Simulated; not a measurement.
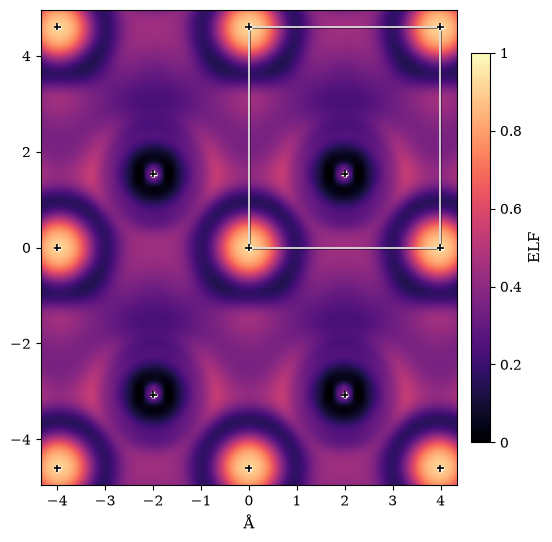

The ELF on a plane through atoms (crosses mark nuclei in the plane).

Theory: DFT PBEsol, scalar-relativistic, plane waves, PAW.

Candidates:
A. MnGa, a = 2.66 Å, b = 2.66 Å, c = 3.99 Å, α = 90.00°, β = 90.00°, γ = 120.00°. Space group P-6m2; a structure from a database of computed crystals, not necessarily the ambient phase; changed on purpose from its base cell (volume × 0.97, shape and atoms relaxed); computed pressure about 5 GPa in this cell; spin-polarised.
B. SiNi$_{3}$, a = 3.46 Å, b = 3.46 Å, c = 3.46 Å, α = 90.00°, β = 90.00°, γ = 90.00°. Space group Pm-3m; computed without spin polarisation.

**Which candidate gave the map?**

Candidate A: MnGa on the (110) plane of the conventional cell, which holds Mn and Ga. Mn–Ga (2.52 Å): the ELF is about 0.35 at the midpoint.

Time and hardware: of two timed runs behind this (inputs of 2 to 4 atoms), the shorter took 38 s of wall time and the longer 98 s, on one thread of Arm Neoverse V2 or virtual AMD Turin (Zen 5). The hosts were shared with other jobs. The program was a development build.
